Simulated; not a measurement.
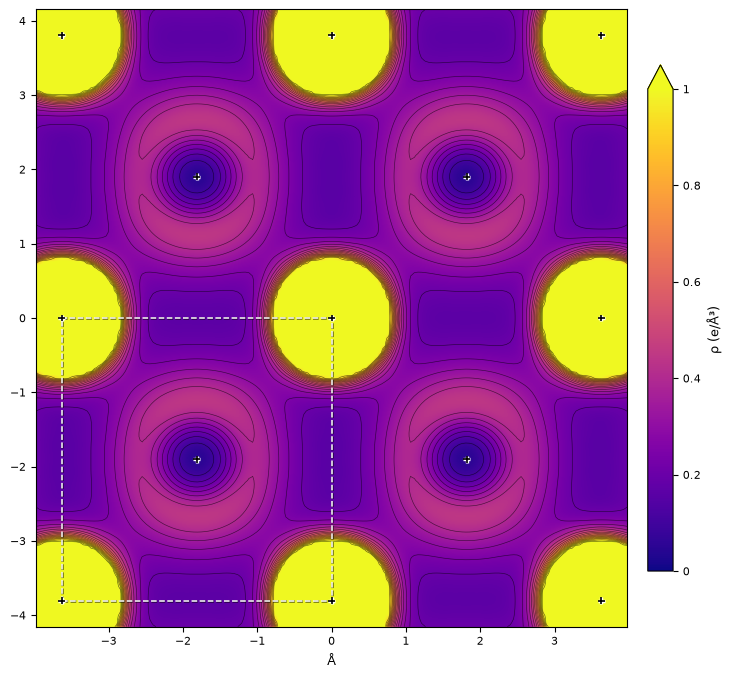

The valence electron density on a plane through atoms (crosses mark nuclei in the plane).

Method: DFT PBE, scalar-relativistic, plane waves, PAW.

Candidates:
A. TiSi, a = 3.63 Å, b = 4.24 Å, c = 3.80 Å, α = 90.00°, β = 90.00°, γ = 90.00°. Space group Cmmm; a cell that goes back to a database of computed crystals (as listed there, or changed since), not necessarily the ambient phase; computed without spin polarisation.
B. ZnGa$_{15}$P$_{16}$ (cell with a defect), a = 9.54 Å, b = 9.54 Å, c = 9.54 Å, α = 109.47°, β = 109.47°, γ = 109.47°. The program warned that a starting moment wasn't kept; spin-polarised.
C. InGa$_{3}$N$_{4}$, a = 3.30 Å, b = 3.30 Å, c = 10.83 Å, α = 90.00°, β = 90.00°, γ = 120.00°. Space group P3m1; a cell that goes back to a database of computed crystals (as listed there, or changed since), not necessarily the ambient phase.

Which candidate gave the map?

Answer. Candidate A: TiSi on the (010) plane of the conventional cell, which holds Ti and Si. Ti–Si (2.63 Å): ρ at the midpoint is about 0.29 e/Å³.

Wall-clock times: PBE single point (2 runs, 2 to 8 atoms), 21 s to 2.4 min each on 1 to 2 threads; PBE relaxation (32 atoms), 15 min on 4 threads. They ran on Arm Neoverse V1. The times give a sense of scale, and aren't a controlled comparison. The hosts were shared, so the times are rough. The program was a development build.
